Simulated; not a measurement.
```cif
data_structure
_symmetry_space_group_name_H-M 'P 1'
_symmetry_Int_Tables_number 1
_cell_length_a 3.8023
_cell_length_b 3.8023
_cell_length_c 3.8023
_cell_angle_alpha 90.000
_cell_angle_beta 90.000
_cell_angle_gamma 90.000
_cell_volume 54.97
loop_
_atom_site_label
_atom_site_type_symbol
_atom_site_fract_x
_atom_site_fract_y
_atom_site_fract_z
_atom_site_occupancy
Sr1 Sr 0.00000 0.00000 0.00000 1
Ge1 Ge 0.50000 0.50000 0.50000 1
O1 O 0.00000 0.50000 0.50000 1
O2 O 0.50000 0.00000 0.50000 1
O3 O 0.50000 0.50000 0.00000 1
```

Space group Pm-3m.

Level of theory: DFT, PAW plane waves, PBEsol, spin-orbit.

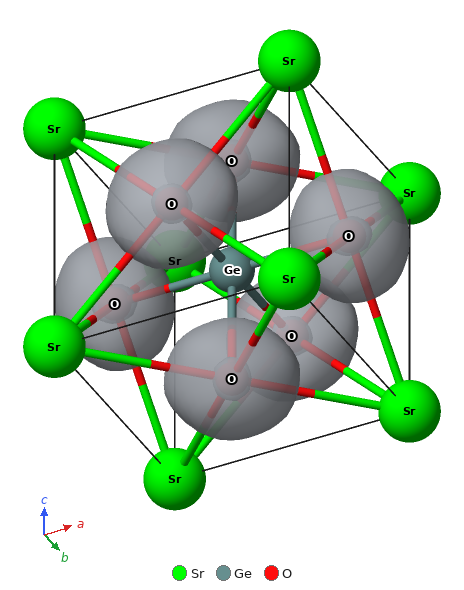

SrGeO3. Isosurface of the electron localisation function at 0.6 (grey), seen at an oblique angle. Core shells are left out. Sticks mark near contacts.

In a PAW calculation such maps are meaningful between the atoms, not at the nuclei.

Q: Describe the localisation domains.

A: The ELF exceeds this value in three regions wrapped around O (the valence shell of each), counted in one cell of 5 atoms. Any copies at cell faces, edges or corners count once. Along the contacts the grid gives the following. Ge–O (1.90 Å): the ELF peaks at about 0.80 in the valence shell of O, 0.6 Å from its nucleus, and is about 0.40 at the midpoint. Sr–O (2.69 Å): the ELF is about 0.05 at the midpoint: an ionic contact with no shared pair.

Q: What Bader charges does the calculation give?

A: Electrons move from Sr and Ge towards O. Bader charges: Sr +1.57, Ge +2.43 and O −1.33 e.

Cost: the run behind this (5 atoms in its input) needed 30 s (wall time) on 2 threads (processor not recorded). The program was a development build.
